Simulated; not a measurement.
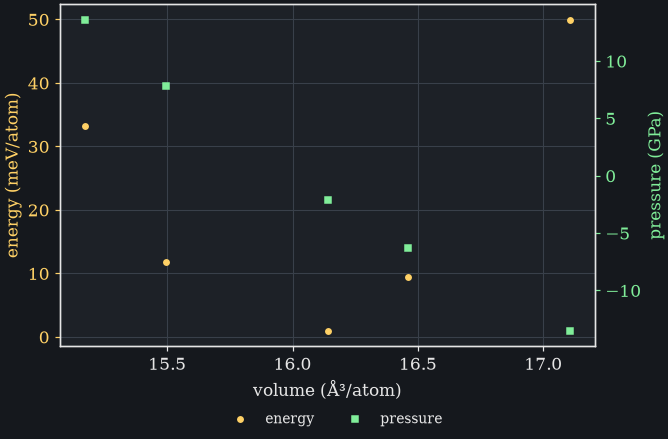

Plotted: energy and pressure against volume for NbRu, space group Pm-3m (No. 221).

The given structure:
```
CELL_PARAMETERS angstrom
3.18400 0.00000 0.00000
0.00000 3.18400 0.00000
0.00000 0.00000 3.18400
ATOMIC_POSITIONS crystal
Ru 0.50000 0.50000 0.50000
Nb 0.00000 0.00000 0.00000
```

Method: all-electron LAPW DFT, no spin polarisation; energies at scaled volumes of the given cell, shape and fractions fixed, counted from the fit's minimum, third-order Birch-Murnaghan fit. Level: PBE.

- k mesh: 8×8×8
- occupations: Fermi–Dirac
- smearing width: 0.05 eV
- potentials: all electron LAPW, scalar relativistic
- program settings: basis error eV/atom 0.0005

The points at volume 15.82 Å³/atom and 16.79 Å³/atom are left out of the plot. What values does the calculation give there?

```
volume (Å³/atom)  energy (meV/atom)  pressure (GPa)
           15.82               1.40            2.60
           16.79              26.13          -10.10
```

Run time: the PBE equation of state behind this (2 atoms in its input) took 3.1 min (wall time) on one thread of Arm Neoverse N1. The host was shared with other jobs. The program was a development build.
